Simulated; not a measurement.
**Hf₅GaSi₆O₂₄: geometry relaxation (part 2 of 4)**

Hf₅GaSi₆O₂₄ (defect cell, 36 atoms in the cell); DFT PBEsol, scalar-relativistic, plane waves, PAW, spin-polarised; cutoff 420 eV, 2×2×2 k-mesh, Gaussian smearing of 0.02 eV, collinear spins. The structure derives from a Materials Project entry. It belongs to a series of runs on one base structure; here: Ga_Hf, charge +0, atoms relaxed at the host's cell.

**The program's output, continued**
```
relax step   3: F+E_penalty+E_count = -98968.99851375 eV  Δ(F+E_penalty+E_count) = -3.034e-2 eV  max|allowed force component| = 2.508e-1 eV/Å  Δτ_max = 0.0198 Å  (5 SCF iters, dr2 threshold 3.04e-5 eV, accepted)
preconditioner: auto → Resta (q_TF=auto, 2.630 Å⁻¹)  ε∞=4.5  [insulator: Δε(μ)=0.064 eV  Ē_g=17.377 eV  σ=0.020 eV  W_gap=0.50  n_scr=110 (ndim 8)  ℏωp=32.7 eV  f_vac=0.035  D(μ)=14.49/eV (n_scr^D=110)  ε∞_Penn≈4.5]
spin=Collinear: Resta preconditioning applied to the charge; magnetization (m = ρ↑ − ρ↓) channel mixes plain (no charge-response kernel on spin).
SCF 4 converged in 5 iterations: F = -98969.007206 eV  dr2 = 7.48e-6
relax step   4: F+E_penalty+E_count = -98969.00720607 eV  Δ(F+E_penalty+E_count) = -8.692e-3 eV  max|allowed force component| = 7.659e-2 eV/Å  Δτ_max = 0.0161 Å  (5 SCF iters, dr2 threshold 8.13e-6 eV, accepted)
preconditioner: auto → Resta (q_TF=auto, 2.630 Å⁻¹)  ε∞=4.5  [insulator: Δε(μ)=0.057 eV  Ē_g=17.379 eV  σ=0.020 eV  W_gap=0.50  n_scr=110 (ndim 8)  ℏωp=32.7 eV  f_vac=0.035  D(μ)=14.52/eV (n_scr^D=110)  ε∞_Penn≈4.5]
spin=Collinear: Resta preconditioning applied to the charge; magnetization (m = ρ↑ − ρ↓) channel mixes plain (no charge-response kernel on spin).
SCF 5 converged in 7 iterations: F = -98969.008255 eV  dr2 = 6.01e-8
relax step   5: F+E_penalty+E_count = -98969.00825486 eV  Δ(F+E_penalty+E_count) = -1.049e-3 eV  max|allowed force component| = 4.944e-2 eV/Å  Δτ_max = 0.0083 Å  (7 SCF iters, accepted)
SCF iter   1: F=—  HF=-98969.008949 eV  |F-HF|=—  |Δ(HF+E_count)|=         —  Δρ=1.16e-4 (↑1.12e-4 ↓1.16e-4)  dr2=1.86e-4  dr2_m=8.04e-7  M=0.246 μB ∫|m|=0.276 μB  β_m=0.30  ethr=5.32e-7  ⟨swp⟩=2.0  Hψ=2952  notcnv=0  defer=209
preconditioner: auto → Resta (q_TF=auto, 2.630 Å⁻¹)  ε∞=4.5  [insulator: Δε(μ)=0.056 eV  Ē_g=17.378 eV  σ=0.020 eV  W_gap=0.50  n_scr=110 (ndim 8)  ℏωp=32.7 eV  f_vac=0.035  D(μ)=14.53/eV (n_scr^D=110)  ε∞_Penn≈4.5]
spin=Collinear: Resta preconditioning applied to the charge; magnetization (m = ρ↑ − ρ↓) channel mixes plain (no charge-response kernel on spin).
SCF iter   2: F=—  HF=-98969.008936 eV  |F-HF|=—  |Δ(HF+E_count)|=   1.28e-5  Δρ=7.06e-5 (↑7.06e-5 ↓7.03e-5)  dr2=6.20e-5  dr2_m=3.55e-7  M=0.246 μB ∫|m|=0.276 μB  β_m=0.47  ethr=5.98e-8  ⟨swp⟩=1.0  Hψ=1768  notcnv=0  defer=200
SCF iter   3: F=—  HF=-98969.008627 eV  |F-HF|=—  |Δ(HF+E_count)|=   3.09e-4  Δρ=2.73e-5 (↑2.73e-5 ↓2.73e-5)  dr2=8.87e-6  dr2_m=6.94e-8  M=0.246 μB ∫|m|=0.276 μB  β_m=0.50  ethr=1.99e-8  ⟨swp⟩=2.0  Hψ=2379  notcnv=0  defer=200
SCF iter   4: F=—  HF=-98969.008625 eV  |F-HF|=—  |Δ(HF+E_count)|=   1.55e-6  Δρ=8.52e-6 (↑7.89e-6 ↓8.52e-6)  dr2=8.29e-7  dr2_m=8.84e-9  M=0.246 μB ∫|m|=0.276 μB  β_m=0.58  ethr=2.85e-9  ⟨swp⟩=2.0  Hψ=2426  notcnv=0  defer=200
SCF iter   5: F=—  HF=-98969.008625 eV  |F-HF|=—  |Δ(HF+E_count)|=   4.83e-8  Δρ=4.08e-6 (↑4.08e-6 ↓3.57e-6)  dr2=2.13e-7  dr2_m=7.03e-10  M=0.246 μB ∫|m|=0.276 μB  β_m=0.58  ethr=2.66e-10  ⟨swp⟩=2.0  Hψ=2422  notcnv=0  defer=200
SCF iter   6: F=-98969.008625 eV  HF=-98969.008625 eV  |F-HF|=4.95e-10  |Δ(HF+E_count)|=   2.29e-8  Δρ=1.16e-6 (↑9.62e-7 ↓1.16e-6)  dr2=1.35e-8  dr2_m=1.76e-10  M=0.246 μB ∫|m|=0.276 μB  ethr=3.22e-11  ⟨swp⟩=11.0  Hψ=9700  notcnv=0
SCF 6 converged in 6 iterations: F = -98969.008625 eV  dr2 = 1.35e-8
relax step   6: F+E_penalty+E_count = -98969.00862509 eV  Δ(F+E_penalty+E_count) = -3.702e-4 eV  max|allowed force component| = 1.734e-3 eV/Å  Δτ_max = 0.0020 Å  (6 SCF iters, accepted)
```

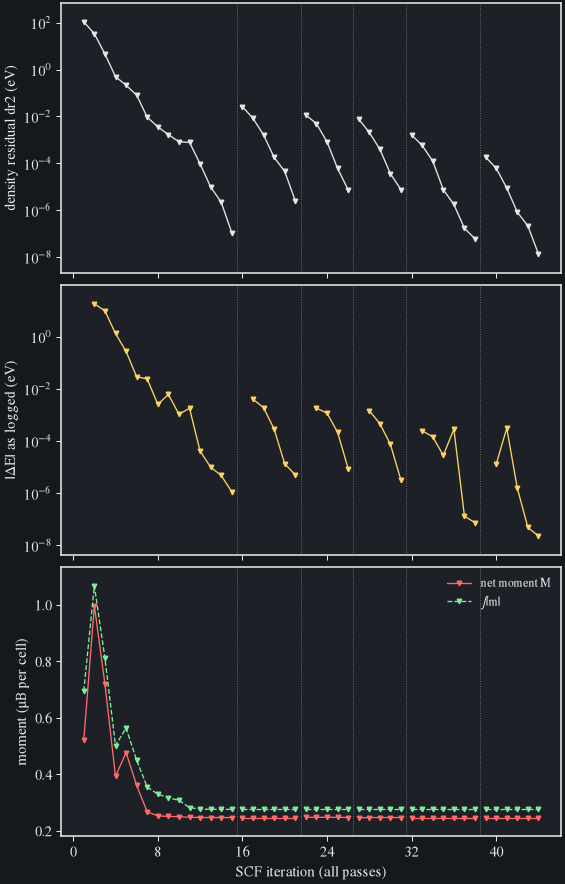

Convergence of the self-consistent field: density residual dr2, size of the energy change and magnetic moment against the SCF iteration. The dotted lines part the SCF passes of the relaxation: geometry steps, rejected trials and re-solves on a re-selected basis. The 6 passes take 5 to 15 iterations each, 44 in all. The net moment goes from 0.5 to 0.2 μB per cell.

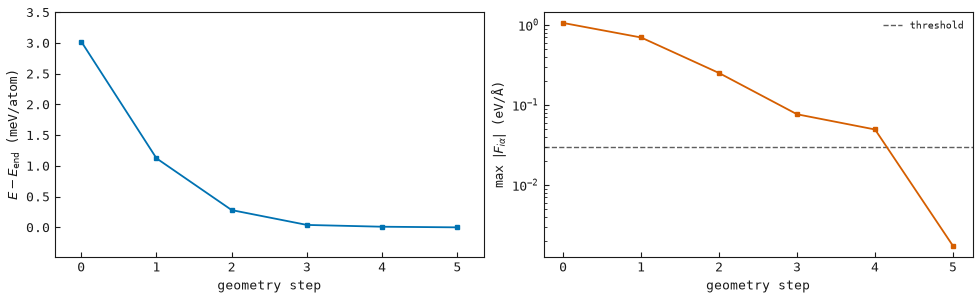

Progress of the relaxation, step by step (the first geometry is step 0 here and step 1 in the log).

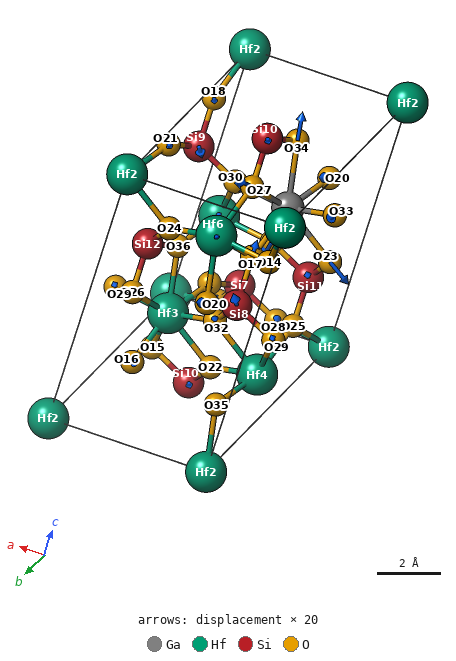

The starting structure with the displacements as blue arrows, magnified 20 times (ball-and-stick view of the cell of the calculation, seen at an oblique angle). After 5 geometry steps the energy has fallen by 3.0 meV per atom. Largest force component: 1.1 eV/Å at the start, 0.0017 eV/Å at the end. The largest moves, 0.049 Å, are those of O13, O23, O27 and O34. Largest moves by element: O 0.049 Å, Si 0.027 Å, Hf 0.009 Å. Ga stays in place. The cell stays as it was. Among the contacts that change: Ga1–O13 2.254 → 2.304 Å, Ga1–O17 2.114 → 2.089 Å, Hf5–O16 2.254 → 2.277 Å, Hf5–O13 2.114 → 2.096 Å. Among the angles that change: O27–Si10–O34 96.5° → 100.7°, Hf6–O34–Si10 149.3° → 152.9°, Ga1–O34–Si10 99.1° → 96.9°. (Atoms are counted from 1 in the order of the input.)

```
SCF converged after 6 iterations
Magnetization: 0.2461 μB (155.6230 up, 155.3770 down)
Absolute magnetization: 0.2759 μB (∫|ρ↑−ρ↓|, with the PAW one-centre terms)
Spin contamination: 0.0001 ħ² per cell (⟨S²⟩ above its minimum at these occupations)
Per-site moments (μB) at R_I (Å): [(-0.00031977416734960503, 0.8615809732726015), (-0.0002740779921791698, 0.8696487552500781), (-0.0002740779921786161, 0.8696487552500789), (-0.0005150977230813865, 0.8714305431857149), (-0.00031106996412037964, 0.8645480505173485), (-0.0003110699641201484, 0.8645480505173486), (-0.00014041003653623757, 0.6715543420949006), (-2.982576249850883e-5, 0.6757486953192817), (-2.9825762498585766e-5, 0.6757486953192814), (-0.0003941142161849588, 0.6669591363377274), (-0.0003941142161850345, 0.6669591363377273), (-7.609487142052928e-5, 0.6716692067321756), (0.020155287515221096, 0.6669591363377277), (0.0035938617645258093, 0.6716692067321756), (0.009253224378802941, 0.6771696770647282), (0.008318729620527363, 0.6715543420949006), (0.00565155053677673, 0.6773478160061812), (0.0033446227870178847, 0.6757486953192815), (0.00831872962052728, 0.671554342094901), (0.0056515505367769146, 0.6773478160061812), (0.003344622787018029, 0.6757486953192814), (0.009253224378802934, 0.6771696770647289), (0.020155287515221, 0.6669591363377273), (0.003593861764525906, 0.6716692067321763), (0.009253224378803054, 0.6771696770647289), (0.0035938617645259034, 0.6716692067321757), (0.0201552875152212, 0.6669591363377274), (0.008318729620526889, 0.6715543420949008), (0.0033446227870176735, 0.6757486953192817), (0.0056515505367765164, 0.6773478160061814), (0.008318729620527007, 0.6715543420949013), (0.0033446227870177346, 0.675748695319282), (0.005651550536776598, 0.6773478160061805), (0.020155287515221266, 0.6669591363377279), (0.009253224378803368, 0.6771696770647284), (0.0035938617645261068, 0.6716692067321761)]
Free energy (F): -98969.008625 eV
Harris-Foulkes:  -98969.008625 eV  (|F-HF|=4.95e-10)
Internal energy: -98969.005719 eV  (E = F + TS)
E sigma→0 (E₀):  -98969.007172 eV
Entropy (-TS):   -0.002906 eV (-0.081 meV/atom)
Fermi energy:    9.076826 eV
--- Per-component energies (eV) ---
  E_band       = -704.454764
  E_kinetic    = 6713.853179
  E_local      = -44176.016450  (includes V_loc(G=0)·N_el)
  E_nonlocal   = -4442.990367
  E_hartree    = 19659.831663
  E_xc         = -3636.305675
  E_vxc        = -3917.666248  (∫ρ·V_xc dr)
  E_paw        = -42654.058548  (= ΣΔE_a)
  E_vpaw       = 5798.641318  (= ΣTr[D̂ρ^β])
  E_aug_tail   = 0.059395  (compensation charges beyond the density's cutoff)
  E_ewald      = -30441.533625
  E_core_change = 8.154709  (= ΣΔE_core)
  E_smearing   = -0.002906  (= −TS)
  E_closure    = -0.000000  (closes the sum)
  Σ components = -98969.008625   (vs F -98969.008625, Δ=0.00e0)
--- Forces (eV/Å), atoms counted from 1 ---
  atom   1  Ga    -0.00000000     0.00000000    -0.00000000
  atom   2  Hf     0.00000000     0.00000000     0.00067471
  atom   3  Hf    -0.00000000    -0.00000000    -0.00067471
  atom   4  Hf    -0.00000000     0.00000000    -0.00000000
  atom   5  Hf     0.00000000     0.00000000     0.00042018
  atom   6  Hf    -0.00000000    -0.00000000    -0.00042018
  atom   7  Si    -0.00000000    -0.00000000     0.00000000
  atom   8  Si    -0.00000000    -0.00000000    -0.00144113
  atom   9  Si     0.00000000     0.00000000     0.00144113
  atom  10  Si     0.00000000     0.00000000     0.00002524
  atom  11  Si    -0.00000000    -0.00000000    -0.00002524
  atom  12  Si     0.00000000     0.00000000    -0.00000000
  atom  13  O     -0.00000000    -0.00039412    -0.00030793
  atom  14  O      0.00000000     0.00064949     0.00156261
  atom  15  O      0.00000000    -0.00148635     0.00081013
  atom  16  O     -0.00173376     0.00000000     0.00047678
  atom  17  O     -0.00025646    -0.00000000    -0.00033484
  atom  18  O      0.00155946    -0.00000000    -0.00107672
  atom  19  O      0.00173376     0.00000000     0.00047678
  atom  20  O      0.00025646    -0.00000000    -0.00033484
  atom  21  O     -0.00155946    -0.00000000    -0.00107672
  atom  22  O      0.00000000     0.00148635     0.00081013
  atom  23  O     -0.00000000     0.00039412    -0.00030793
  atom  24  O      0.00000000    -0.00064949     0.00156261
  atom  25  O     -0.00148635    -0.00000000    -0.00081013
  atom  26  O      0.00064949    -0.00000000    -0.00156261
  atom  27  O     -0.00039412     0.00000000     0.00030793
  atom  28  O     -0.00000000    -0.00173376    -0.00047678
  atom  29  O      0.00000000     0.00155946     0.00107672
  atom  30  O      0.00000000    -0.00025646     0.00033484
  atom  31  O     -0.00000000     0.00173376    -0.00047678
  atom  32  O      0.00000000    -0.00155946     0.00107672
  atom  33  O      0.00000000     0.00025646     0.00033484
  atom  34  O      0.00039412     0.00000000     0.00030793
  atom  35  O      0.00148635    -0.00000000    -0.00081013
  atom  36  O     -0.00064949    -0.00000000    -0.00156261
  max |Σ_I F_I| component: 9.93e-17 eV/Å
--- Band table (eV; the first three rows and the last of 8) ---
  k-point 0 ↑: bands = ["-51.1546", "-51.1397", "-51.1390", "-50.9477", "-50.9477", "-20.0140", "-20.0140", "-19.9643", "-19.9643", "-19.9195", "-19.9148", "-19.9087", "-19.8136", "-19.8136", "-19.7339", "-19.7316", "-19.7022", "-19.7022", "-19.6994", "-19.6994", "-9.9545", "-9.2662", "-9.2005", "-9.1835", "-9.0647", "-8.8196", "-8.7392", "-8.6029", "-8.0488", "-8.0016", "-7.8842", "-7.7552", "-7.6086", "-7.6086", "-7.5978", "-7.5978", "-7.4936", "-7.4936", "-7.4868", "-7.4868",
      "-7.4585", "-7.4585", "-7.2228", "-7.2228", "-3.8929", "-3.8685", "-3.8528", "-3.8528", "-3.8326", "-1.0525", "-1.0456", "-1.0454", "-1.0454", "-1.0323", "-1.0319", "-1.0319", "-1.0285", "-1.0254", "-1.0213", "-1.0213", "-1.0199", "-1.0163", "-1.0148", "-1.0148", "-1.0120", "-1.0113", "-1.0079", "-1.0079", "-1.0046", "-1.0046", "-0.8511", "-0.8461", "-0.8419", "-0.8419", "-0.8274", "-0.8216", "-0.8216", "-0.8209", "-0.8190", "-0.8185",
      "-0.8157", "-0.8157", "-0.8138", "-0.8138", "1.3342", "1.6259", "1.9895", "2.5936", "3.0289", "3.1474", "3.3003", "3.3298", "3.5549", "3.6924", "3.8195", "3.8195", "3.9956", "4.7356", "4.7356", "4.8350", "4.8350", "4.9294", "5.0677", "5.1230", "5.3378", "5.3378", "5.4624", "5.4624", "5.4895", "5.7598", "5.8339", "5.9472", "6.0538", "6.0538", "6.0893", "6.1674", "6.3863", "6.5780", "6.6059", "6.6059",
      "6.6705", "6.6705", "6.7310", "6.7310", "6.7849", "6.7849", "7.0015", "7.1100", "7.1100", "7.1241", "7.1824", "7.5708", "7.6421", "7.6421", "7.7863", "7.8005", "7.9930", "8.0839", "8.0839", "8.1566", "8.1756", "8.1756", "8.3942", "8.4159", "8.4159", "8.4793", "8.5311", "8.5594", "8.5594", "8.7136", "8.7358", "8.7358", "8.7408", "8.8564", "8.8564", "9.1860", "12.9367", "14.9435", "15.1366", "15.2493",
      "15.4526", "15.4526", "15.4759", "15.5064", "15.6629", "15.6727", "15.7023", "15.7023", "15.8111", "16.4000", "16.4244", "16.4244", "16.5076", "16.5210", "16.6488", "16.6953", "16.7838", "16.7838", "17.0855", "17.0855", "17.5099", "17.9813", "18.2210", "18.2295", "18.3375", "18.4561", "18.4561", "18.5492", "18.5492", "18.7476", "18.7476", "19.1037"]
  k-point 1 ↑: bands = ["-51.1546", "-51.1397", "-51.1390", "-50.9477", "-50.9477", "-20.0140", "-20.0140", "-19.9643", "-19.9643", "-19.9202", "-19.9131", "-19.9098", "-19.8136", "-19.8136", "-19.7332", "-19.7323", "-19.7022", "-19.7022", "-19.6995", "-19.6995", "-9.7057", "-9.6329", "-9.3375", "-9.3070", "-8.9341", "-8.8929", "-8.3200", "-8.3083", "-8.1251", "-8.1088", "-7.9876", "-7.8701", "-7.6142", "-7.6142", "-7.5901", "-7.5901", "-7.4935", "-7.4935", "-7.4854", "-7.4854",
      "-7.4627", "-7.4627", "-7.2223", "-7.2223", "-3.8938", "-3.8683", "-3.8528", "-3.8528", "-3.8325", "-1.0527", "-1.0454", "-1.0454", "-1.0442", "-1.0322", "-1.0315", "-1.0315", "-1.0285", "-1.0266", "-1.0227", "-1.0222", "-1.0222", "-1.0142", "-1.0138", "-1.0138", "-1.0119", "-1.0114", "-1.0078", "-1.0078", "-1.0052", "-1.0052", "-0.8495", "-0.8486", "-0.8420", "-0.8420", "-0.8252", "-0.8233", "-0.8214", "-0.8214", "-0.8190", "-0.8186",
      "-0.8158", "-0.8158", "-0.8139", "-0.8139", "1.7672", "1.9085", "2.1017", "2.1713", "2.2450", "2.7858", "3.1230", "3.4926", "3.7052", "3.9252", "4.2131", "4.2131", "4.2351", "4.2351", "4.2645", "4.4792", "4.4792", "4.9211", "5.2354", "5.3697", "5.4985", "5.5437", "5.5693", "5.6871", "5.7882", "5.7882", "5.9651", "5.9651", "6.0266", "6.0266", "6.1832", "6.1832", "6.3100", "6.4208", "6.5275", "6.5275",
      "6.6064", "6.7564", "6.7564", "6.8879", "6.8879", "7.0105", "7.0105", "7.0788", "7.0975", "7.3174", "7.3525", "7.4790", "7.5274", "7.6694", "7.7926", "7.7926", "7.8004", "7.8325", "8.1020", "8.1020", "8.1428", "8.1428", "8.1442", "8.2655", "8.3045", "8.3045", "8.4171", "8.4171", "8.4404", "8.5059", "8.8066", "8.8066", "8.9824", "8.9824", "9.1310", "9.1416", "13.1004", "14.9324", "15.1989", "15.3711",
      "15.4522", "15.4773", "15.4773", "15.5380", "15.7191", "15.7191", "15.7193", "15.7929", "15.9257", "16.0219", "16.3564", "16.4834", "16.4834", "16.6592", "16.7510", "16.7510", "16.9837", "17.0069", "17.0069", "17.2622", "17.4161", "17.5929", "17.7068", "17.8432", "18.3134", "18.3134", "18.5876", "18.5876", "18.7292", "18.7706", "18.7706", "19.0558"]
```

Time and hardware: the PBEsol relaxation behind this (36 atoms in its input) needed 59 s on 8 threads of Arm Neoverse V1, with a peak memory of 2.4 GiB. The command was `dft run input.yaml --threads 8 --pin off --max-ram 16384MiB --backend cpu --events-out ev --progress --plain --runs-dir out`. The machine was shared, and the program was a development build.
